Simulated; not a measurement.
A periodic structure is given below.

```
CELL_PARAMETERS angstrom
-1.95959 1.13136 6.40796
-3.92033 6.79322 -0.00151
-7.84336 -0.00156 -0.00153
ATOMIC_POSITIONS crystal
Ga 0.61811 0.56362 0.56365
Ga 0.13330 0.81108 0.81114
P 0.50093 0.74982 0.74986
As 0.00000 0.00000 0.00000
Ga 0.61813 0.06361 0.56364
Ga 0.13332 0.31110 0.81108
P 0.50095 0.24982 0.74984
As 0.00002 0.49996 0.00001
Ga 0.61814 0.56361 0.06364
Ga 0.13332 0.81111 0.31109
P 0.50095 0.74982 0.24985
As 0.00002 0.99997 0.50002
Ga 0.61811 0.06362 0.06365
Ga 0.13330 0.31108 0.31112
P 0.50093 0.24982 0.24986
As 0.00000 0.50001 0.49999
```

Q: Work out the structure from the coordinates.

A: It has the composition Ga2AsP. Within 0.01 Å the space group is R3m (No. 160), rhombohedral (trigonal R). The cell comprises 4 formula units: 8 Ga, 4 As, 4 P. Each P has four Ga in a tetrahedral arrangement at 2.36 to 2.39 Å. Each As atom has four Ga in a tetrahedral arrangement at 2.42 to 2.45 Å around it. The bonds build a three-dimensional framework.

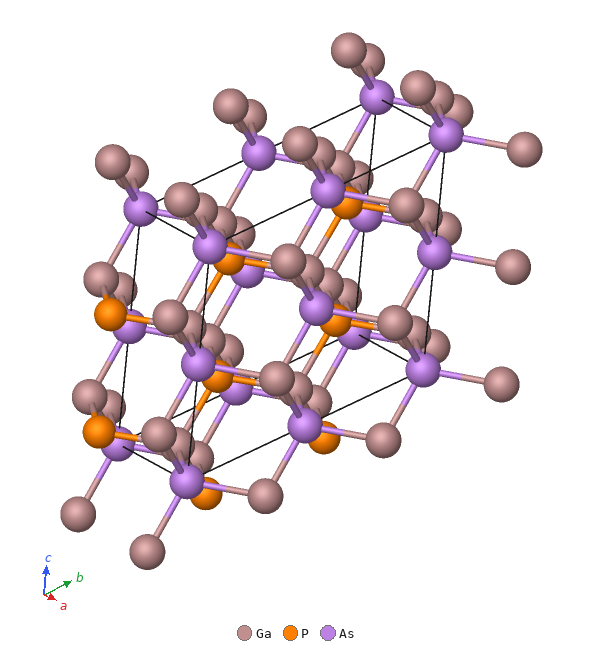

Crystal structure, ball-and-stick style, seen slightly off an axis. The unit cell is outlined; an atom on or near a face, edge or corner is repeated at each equivalent position. The bonded neighbours beyond the faces are included.

Starting structure: a structure listed in the Materials Project. The geometry was optimised with the program, DFT, PBEsol, plane waves, PAW.

The PBEsol relaxation behind this (16 atoms in its input) needed 2.1 min (wall time) on one NVIDIA H100 GPU, with 2 threads of AMD EPYC 7R13 (Zen 3). The host was shared with other jobs. The program was a development build.
